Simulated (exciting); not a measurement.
Input of the run:

```xml
<input>
  <title>MnS</title>
  <structure speciespath="./" tshift="false">
    <crystal scale="1.88972612463">
      <basevect>0.000000000000 2.604500000000 2.604500000000</basevect>
      <basevect>2.604500000000 0.000000000000 2.604500000000</basevect>
      <basevect>2.604500000000 2.604500000000 0.000000000000</basevect>
    </crystal>
    <species speciesfile="Mn.xml" rmt="2">
      <atom coord="0.000000000000 0.000000000000 0.000000000000" bfcmt="0 0 -8"/>
    </species>
    <species speciesfile="S.xml" rmt="1.9">
      <atom coord="0.500000000000 0.500000000000 0.500000000000" bfcmt="0 0 0"/>
    </species>
  </structure>
  <groundstate do="fromscratch" ngridk="8 8 8" rgkmax="7.5" gmaxvr="14" lmaxapw="10" lmaxmat="10" lmaxvr="8" xctype="LDA_PW" stype="Gaussian" swidth="0.00367493" nempty="24" ValenceRelativity="iora*" epsengy="1e-06" epspot="1e-06" maxscl="120" outputlevel="normal">
    <spin reducebf="0.5"/>
  </groundstate>
  <properties>
    <bandstructure>
      <plot1d>
        <path steps="80">
          <point coord="0 0 0" label="G"/>
          <point coord="0.5 0 0.5" label="X"/>
          <point coord="0.5 0.25 0.75" label="W"/>
          <point coord="0.375 0.375 0.75" label="K"/>
          <point coord="0 0 0" label="G"/>
          <point coord="0.5 0.5 0.5" label="L"/>
          <point coord="0.625 0.25 0.625" label="U"/>
          <point coord="0.5 0.25 0.75" label="W"/>
          <point coord="0.5 0.5 0.5" label="L"/>
          <point coord="0.375 0.375 0.75" label="K" breakafter="true"/>
          <point coord="0.625 0.25 0.625" label="U"/>
          <point coord="0.5 0 0.5" label="X"/>
        </path>
      </plot1d>
    </bandstructure>
    <dos nwdos="300" winddos="-0.6 0.5" inttype="tetra" ngrdos="100" nsmdos="0"/>
  </properties>
</input>
```

System: rocksalt MnS, space group Fm-3m, 2 atoms in the primitive cell.

exciting; LDA, all-electron LAPW+lo, shipped species files, valence relativity iora*, collinear spin, ferromagnetic start, no spin-orbit coupling, 8×8×8 k mesh, Gaussian smearing of 0.1 eV.

Predict the main features of the band structure and density of states. The path is Γ–X–W–K–Γ–L–U–W–L–K|U–X.

A metal: 2 spin-up and 1 spin-down bands cross the Fermi level along this path. Bands cross the Fermi level on Γ–X, X–W, K–Γ, Γ–L, L–U, W–L, L–K and U–X, and not on W–K and U–W. At K the nearest levels lie 1.23 eV below and 0.14 eV above the Fermi level. The density of states at the Fermi level is about 1.1 per eV and cell (mean within 0.25 eV), or 0.54 per atom.

The run ends ferromagnetic, with 4.61 μB a cell. A cell with one magnetic atom can't hold antiferromagnetic order, which such compounds often take. Semilocal functionals can close the gap of such a compound with an open d shell, so a metal here doesn't prove that the real material is one. Bands are joined in order of energy, so crossings between the computed points show as kinks or gaps.

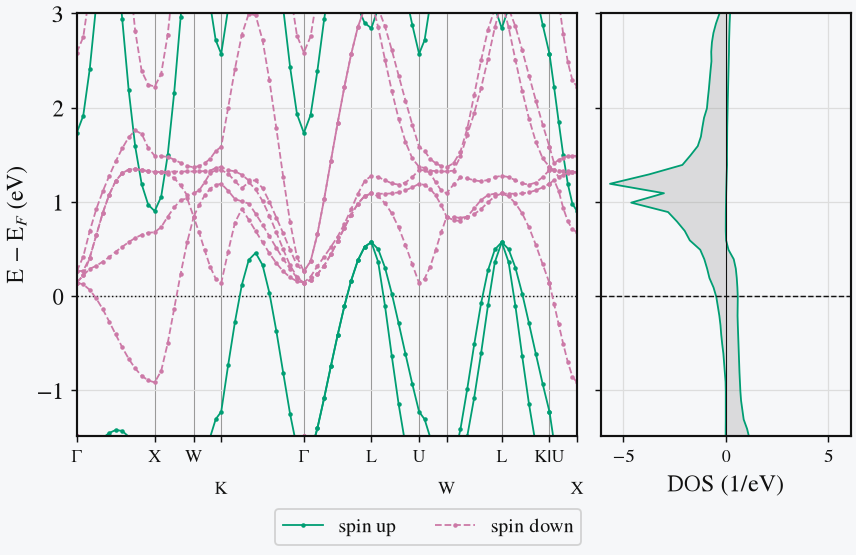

Band structure and density of states. Energies are counted from the Fermi level. Spin-down states are drawn negative.

Cost: the LDA band structure behind this (2 atoms in its input) took 2.1 min of wall time on one thread of Intel Xeon Platinum 8488C (Sapphire Rapids). The command was `OMP_NUM_THREADS=1 exciting_smp`. The host was shared with other jobs.
